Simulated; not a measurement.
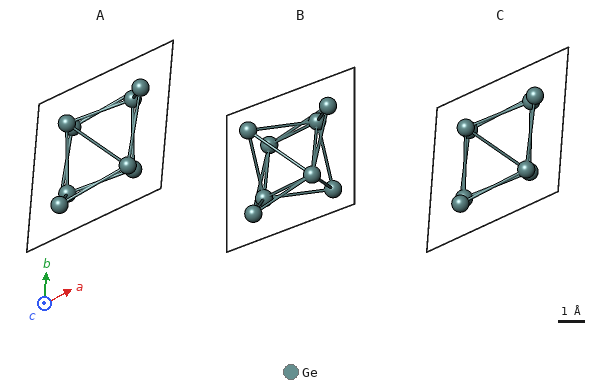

3 geometries from one relaxation of solid Ge (set up in Cmce), in shuffled order. Style: ball-and-stick. Shown: the cell of the calculation, along the c axis.

Method: DFT PBEsol, scalar-relativistic, plane waves, PAW. Set-up: plane-wave cutoff 420 eV; k-point mesh 8 × 8 × 6; occupations gaussian; smearing width 0.1 eV; no spin polarisation; cell and atoms relaxed; force threshold 0.005 eV/Å; at most 80 steps.

Q: Order the frames from highest to lowest energy.

A: B, C, A. They are steps 0, 6, 29, at +76.5 meV per atom, +31.3 meV per atom relative to the last. The largest moves relative to the cell, 0.89 Å, are those of Ge atoms. The drawn cell changes as follows: a = b 5.273 → 5.734 Å (+8.7 %), c 5.750 → 5.187 Å (−9.8 %), γ 69.3° → 59.8°; the volume changes by −1.5 %. Some distances before and after: Ge–Ge 4.382 → 3.111 Å, Ge–Ge 2.852 → 3.654 Å, Ge–Ge 3.180 → 3.859 Å, Ge–Ge 3.040 → 2.606 Å. Bond angles that change, for instance: Ge–Ge–Ge 101.1° → 70.0°, Ge–Ge–Ge 78.9° → 110.0°, Ge–Ge–Ge 117.8° → 99.4°. The space group (tolerance 0.01 Å) goes from Cmce (No. 64) to Fmmm (No. 69). After 24 accepted moves (29 points after the start) the energy has fallen by 76.5 meV per atom. The largest force component goes from 0.083 to 0.001 eV/Å. The pressure goes from −0.32 to −0.01 GPa. The line search rejected the trial steps at points 9, 18, 19 of the run, counted from 0. The SCF was repeated twice at an unchanged geometry on a basis and grid sized afresh for the cell, which shifted the energy by 2.2 meV per atom at most.

Cost: the PBEsol cell relaxation behind this (8 atoms in its input) took 3.3 min (wall time) on 4 threads of AMD EPYC 9R14 (Zen 4), with a peak memory of 1.1 GiB. Launch command: `dft run input.yaml --threads 4 --pin off --max-ram 9216MiB --backend cpu --events-out ev --progress --plain --runs-dir out`. The host was shared, so the time is rough. The program was a development build.
